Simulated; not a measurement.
**C: a failed or faulty run and its cure**

System: C (I4₁/amd, 2 atoms in the cell, total charge +4).
Method of run 1: DFT, PBE, plane waves, PAW, no spin polarisation.

The structure derives from an entry of the Crystallography Open Database. Some settings of this run were made unusual or wrong on purpose. Text and figures count atoms from 1; the logs count them from 0 in places.

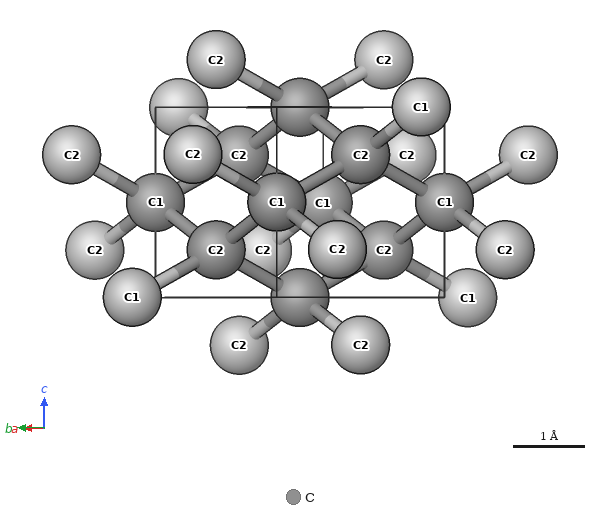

**Figure 1.** The structure as given in the input (ball-and-stick view of the cell 2 times as large as that of the calculation, set on its symmetry axes, seen at an oblique angle; neighbours outside the cell are drawn fainter; atoms are numbered from 1 in the order of the input).

The input, run 1:
```yaml
crystal:
  lattice:
    - [0.0, 2.0614833952, 1.3399642069]
    - [2.0614833952, 0.0, 1.3399642069]
    - [2.0614833952, 2.0614833952, 0.0]
  atoms:
    - { symbol: C, position: [0.5, 0.5, 0.5] }
    - { symbol: C, position: [0.75, 0.75, 0.75] }
basis:
  ecutwfc: 420
kpoints:
  mp_grid: { grid: [12, 12, 12] }
hamiltonian:
  xc: pbe
scf:
  occupations: { method: gaussian, width: 0.05 }
  max_iter: 60
output:
  forces: true
  eigenvalues: true
  stress: true
total_charge: 4
```

Command:
```bash
dft run input.yaml --threads 1 --pin off --max-ram 2560MiB --backend cpu --events-out ev --progress --plain --runs-dir out
```

Hardware: 1 thread of Arm Neoverse V2, 112 GiB of memory available, shared host.

Output, shortened to warnings, some set-up lines, iterations and results (run 1):
```
Basis set: ecut = 420 eV, 225 PW (Γ), exchange–correlation on 36×36×40 points (8 copies of the dense FFT grid, shifted against one another)
Symmetry: 16 space group operations
k-points: 163 of 1728
Initial density: superposition of atomic densities (neutral atoms scaled as one to the charged cell's electrons: chi_scale 0, normalization atom), corrected by the library's trained network
[...]
SCF iter   1: F=—  HF=-536.170512 eV  |F-HF|=—  |Δ(HF+E_count)|=         —  Δρ=4.98e-2  dr2=1.32e-1  ethr=1.77e-3  ⟨swp⟩=4.6  Hψ=7892  notcnv=0
SCF iter   2: F=—  HF=-536.746585 eV  |F-HF|=—  |Δ(HF+E_count)|=   5.76e-1  Δρ=2.48e-2  dr2=3.37e-2  ethr=1.77e-3  ⟨swp⟩=2.0  Hψ=2896  notcnv=0  defer=39
SCF iter   3: F=—  HF=-536.948662 eV  |F-HF|=—  |Δ(HF+E_count)|=   2.02e-1  Δρ=7.36e-4  dr2=1.76e-5  ethr=8.44e-4  ⟨swp⟩=3.0  Hψ=1904  notcnv=0  defer=39
SCF iter   4: F=—  HF=-536.948685 eV  |F-HF|=—  |Δ(HF+E_count)|=   2.27e-5  Δρ=9.33e-5  dr2=3.50e-7  ethr=4.40e-7  ⟨swp⟩=2.2  Hψ=1361  notcnv=0  defer=39
SCF iter   5: F=-536.948685 eV  HF=-536.948685 eV  |F-HF|=8.59e-10  |Δ(HF+E_count)|=   4.10e-7  Δρ=2.21e-6  dr2=1.53e-10  ethr=8.74e-9  ⟨swp⟩=2.0  Hψ=1268  notcnv=0  defer=39
SCF iter   6: F=-536.948685 eV  HF=-536.948685 eV  |F-HF|=1.02e-11  |Δ(HF+E_count)|=  8.16e-10  Δρ=2.93e-7  dr2=2.34e-12  ethr=3.83e-12  ⟨swp⟩=2.4  Hψ=3785  notcnv=0
SCF 1 converged in 6 iterations: F = -536.948685 eV  dr2 = 2.34e-12
SCF converged after 6 iterations
Free energy (F): -536.948685 eV
Harris-Foulkes:  -536.948685 eV  (|F-HF|=1.02e-11)
Internal energy: -536.947594 eV  (E = F + TS)
E sigma→0 (E₀):  -536.948139 eV
Entropy (-TS):   -0.001092 eV (-0.546 meV/atom)
Fermi energy:    6.087208 eV
--- Per-component energies (eV) ---
  E_band       = 4.009237
  E_kinetic    = 68.179510
  E_local      = -55.427896  (includes V_loc(G=0)·N_el)
  E_nonlocal   = 35.640898
  E_hartree    = 6.218505
  E_xc         = -45.264703
  E_vxc        = -52.972620  (∫ρ·V_xc dr)
  E_paw        = -190.278171  (= ΣΔE_a)
  E_vpaw       = -3.847660  (= ΣTr[D̂ρ^β])
  E_aug_tail   = -0.000003  (compensation charges beyond the density's cutoff)
  E_ewald      = -356.015732
  E_smearing   = -0.001092  (= −TS)
  E_closure    = 0.000000  (closes the sum)
  E_deformation_potential = 85.920481  (in the stress; not in F)
  Σ components = -536.948685   (vs F -536.948685, Δ=0.00e0)
--- Forces (eV/Å), atoms counted from 1 ---
  atom   1  C     -0.00000000    -0.00000000     0.00000000
  atom   2  C      0.00000000    -0.00000000    -0.00000000
  max |Σ_I F_I| component: 8.33e-17 eV/Å
--- Stress (GPa, compression-positive) ---
      394.795677      -0.000000       0.000000
       -0.000000     394.795677       0.000000
        0.000000       0.000000     211.788527
  P = ⅓ Tr σ = 333.7933 GPa (3337.933 kbar)
```

### What went wrong, and how is the input to be mended?

This input holds a deliberate fault: a charge that the system can't hold (`total_charge`). The cell cannot bind or give up so many electrons; the background charge dominates. The program still converged, but the numbers can't be taken as results for the intended system.

A run of the same system that converges differs from this input as follows (lines with − go, lines with + come):
```diff
-  max_iter: 60
-total_charge: 4
```

Output, shortened to warnings, some set-up lines, iterations and results (run 2):
```
Basis set: ecut = 420 eV, 225 PW (Γ), exchange–correlation on 36×36×40 points (8 copies of the dense FFT grid, shifted against one another)
Symmetry: 16 space group operations
k-points: 163 of 1728
Initial density: superposition of atomic densities (neutral atoms: chi_scale 0, normalization atom), corrected by the library's trained network
[...]
SCF iter   1: F=—  HF=-498.932715 eV  |F-HF|=—  |Δ(HF+E_count)|=         —  Δρ=3.66e-3  dr2=3.71e-4  ethr=1.77e-3  ⟨swp⟩=4.6  Hψ=8334  notcnv=0
SCF iter   2: F=—  HF=-498.932923 eV  |F-HF|=—  |Δ(HF+E_count)|=   2.08e-4  Δρ=1.77e-3  dr2=8.16e-5  ethr=4.64e-6  ⟨swp⟩=2.6  Hψ=3140  notcnv=0
SCF iter   3: F=—  HF=-498.933030 eV  |F-HF|=—  |Δ(HF+E_count)|=   1.08e-4  Δρ=1.32e-4  dr2=6.81e-7  ethr=1.02e-6  ⟨swp⟩=2.4  Hψ=1791  notcnv=0
SCF iter   4: F=-498.933031 eV  HF=-498.933031 eV  |F-HF|=9.11e-9  |Δ(HF+E_count)|=   2.25e-7  Δρ=1.85e-5  dr2=6.76e-9  ethr=8.51e-9  ⟨swp⟩=2.3  Hψ=1872  notcnv=0
SCF iter   5: F=-498.933031 eV  HF=-498.933031 eV  |F-HF|=1.47e-10  |Δ(HF+E_count)|=   9.99e-9  Δρ=2.03e-6  dr2=2.86e-10  ethr=8.45e-11  ⟨swp⟩=2.3  Hψ=1945  notcnv=0
SCF iter   6: F=-498.933031 eV  HF=-498.933031 eV  |F-HF|=1.82e-12  |Δ(HF+E_count)|=  1.14e-10  Δρ=2.78e-7  dr2=4.61e-12  ethr=3.57e-12  ⟨swp⟩=1.2  Hψ=3980  notcnv=0
SCF 1 converged in 6 iterations: F = -498.933031 eV  dr2 = 4.61e-12
SCF converged after 6 iterations
Free energy (F): -498.933031 eV
Harris-Foulkes:  -498.933031 eV  (|F-HF|=1.82e-12)
Internal energy: -498.932612 eV  (E = F + TS)
E sigma→0 (E₀):  -498.932822 eV
Entropy (-TS):   -0.000418 eV (-0.209 meV/atom)
Fermi energy:    13.633748 eV
--- Per-component energies (eV) ---
  E_band       = 39.132783
  E_kinetic    = 180.129967
  E_local      = -102.281840  (includes V_loc(G=0)·N_el)
  E_nonlocal   = 53.317626
  E_hartree    = 19.965627
  E_xc         = -96.331047
  E_vxc        = -119.560192  (∫ρ·V_xc dr)
  E_paw        = -197.717231  (= ΣΔE_a)
  E_vpaw       = -12.404035  (= ΣTr[D̂ρ^β])
  E_aug_tail   = 0.000017  (compensation charges beyond the density's cutoff)
  E_ewald      = -356.015732
  E_smearing   = -0.000418  (= −TS)
  E_closure    = 0.000000  (closes the sum)
  Σ components = -498.933031   (vs F -498.933031, Δ=0.00e0)
--- Forces (eV/Å), atoms counted from 1 ---
  atom   1  C     -0.00000000     0.00000000     0.00000000
  atom   2  C      0.00000000     0.00000000    -0.00000000
  max |Σ_I F_I| component: 0.00e0 eV/Å
--- Stress (GPa, compression-positive) ---
      -62.976550       0.000000       0.000000
        0.000000     -62.976550      -0.000000
        0.000000       0.000000     125.819704
  P = ⅓ Tr σ = -0.0445 GPa (-0.445 kbar)
```

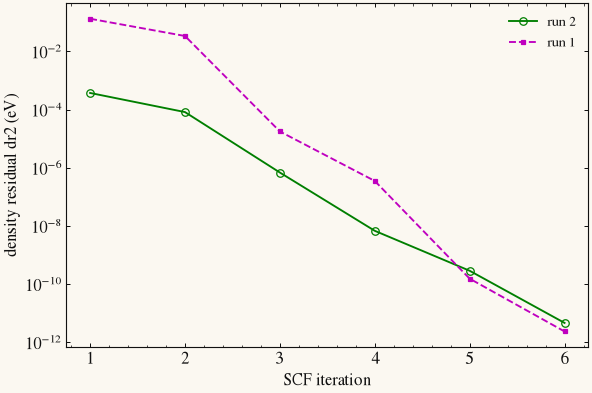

**Figure 2.** Convergence of the two runs: density residual dr2 against the SCF iteration. Run 2 takes 6 iterations in all, and run 1 takes 6.

The two runs side by side:

```tsv
quantity	run 1	run 2
outcome	converged	converged
free energy per atom (eV)	−268.4743	−249.4665
energy per atom, smearing taken to zero (eV)	−268.4741	−249.4664
gap on the mesh (eV)	0.00	0.00
pressure (GPa)	333.79	−0.04
largest force (eV/Å)	0.000	0.000
SCF iterations	6	6
irreducible k-points	163	163
plane waves at Γ	225	225
wall time (shared host)	1 s	0.97 s
```

The total energies belong to different systems, so their difference says nothing on which is more stable or more accurate. The pressure goes from 333.79 to −0.04 GPa. A charged cell is computed with a uniform neutralising background, so its energy and pressure depend on the cell and aren't those of a real crystal. The number of SCF iterations is the same.
